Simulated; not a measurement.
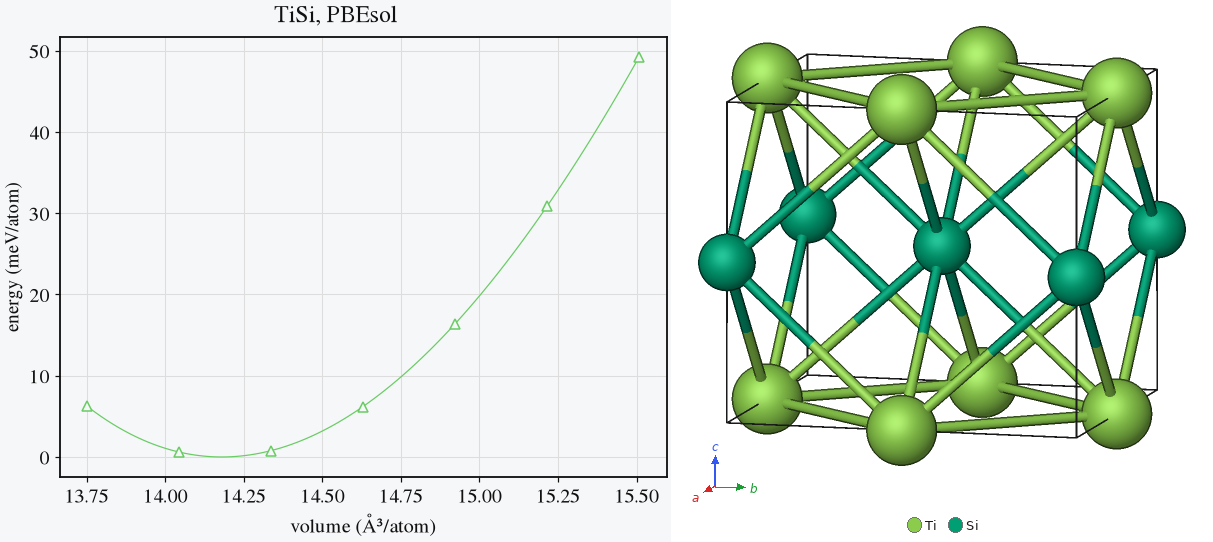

The picture above shows the energy against volume for TiSi, space group Cmmm (No. 65). The conventional cell is drawn beside the plot.

Starting cell:
```
CELL_PARAMETERS angstrom
1.81618 -2.11762 0.00000
1.81618 2.11762 0.00000
0.00000 0.00000 3.80393
ATOMIC_POSITIONS crystal
Ti 0.50000 0.50000 0.00000
Si 0.00000 0.00000 0.50000
```

Method: all-electron LAPW DFT, no spin polarisation; energies at scaled volumes of the given cell, shape and fractions fixed, counted from the fit's minimum, third-order Birch-Murnaghan fit. Level: PBEsol.

k mesh 10×10×7; occupations Fermi–Dirac; smearing width 0.05 eV; potentials all electron LAPW, scalar relativistic; program settings basis error eV/atom 0.001.

This calculation gives: equilibrium volume 14.18 Å³/atom and bulk modulus 147 GPa.

Now the level changes from PBEsol to LDA. How do these quantities change?

The equilibrium volume falls from 14.18 to 13.82 Å³/atom (−2.5 %) and the bulk modulus rises from 147 to 154 GPa (+4.8 %).

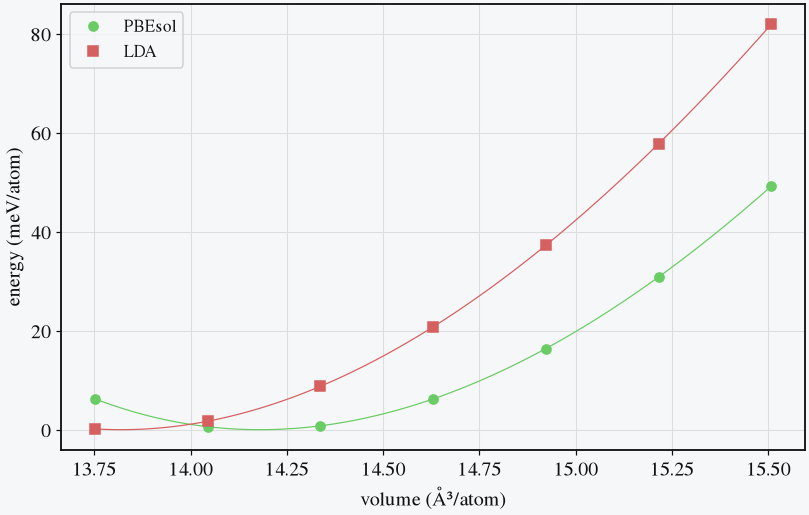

The two results together.

For both, limits of the calculation: the atomic fractions, and in a volume scan the shape, are frozen while scaling, which makes layered, chain and framework solids too stiff.

V0 and the bulk modulus come from third-order Birch–Murnaghan fits.

Wall times with 2 atoms in the input: LDA equation of state, 76 s; PBEsol equation of state, 81 s. They ran on one thread of Intel Xeon Platinum 8488C (Sapphire Rapids). Each time covers all that its run computed. The hosts were shared with other jobs. The program was a development build.
